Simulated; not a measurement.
```xyz
3
Lattice="3.7784 0.0000 0.0000 -1.8892 3.2722 0.0000 0.0000 0.0000 6.0310" Properties=species:S:1:pos:R:3 pbc="T T T"
Ge    0.0000    0.0000    0.0000
Cl    0.0000    2.1815    1.4425
Cl    1.8892    1.0907    4.5885
```

Space group P-3m1; changed on purpose from its base cell (I replaced by Cl, lengths x 0.888, strained and moved within the space group); not relaxed (largest force 0.6 eV/Å); computed pressure about 5 GPa in this cell.

Computed with DFT PBE, scalar-relativistic, plane waves, PAW.

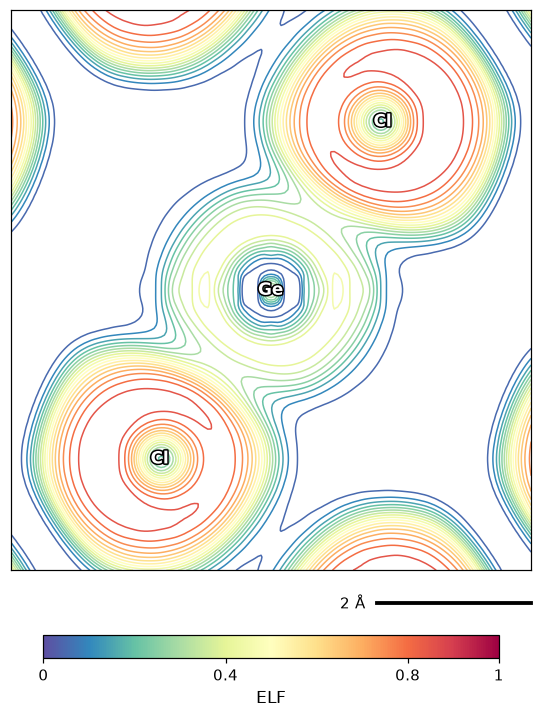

GeCl₂. Electron localisation function on the (110) plane of the conventional cell.

**Interpret the plot.**

- The plane passes through Ge and Cl nuclei.
- Ge–Cl (2.62 Å): the ELF peaks at about 0.85 in the valence shell of Cl, 0.8 Å from its nucleus, and drops to about 0.30 between the two atoms.
- The ELF also peaks beside Cl, away from the bonds: lone-pair regions.

**Does the calculation give a band gap?**

It is gapped, with a Kohn–Sham gap of 2.3 eV at the computed k-points, an upper bound to the gap of this method.

Timing: the PBE single point behind this (3 atoms in its input) took 18 s of wall time on one thread (processor not recorded). Command: `dft run input.yaml --threads 1 --pin off --max-ram 1331MiB --backend cpu --events-out ev --progress --plain --runs-dir out`. The program was a development build.
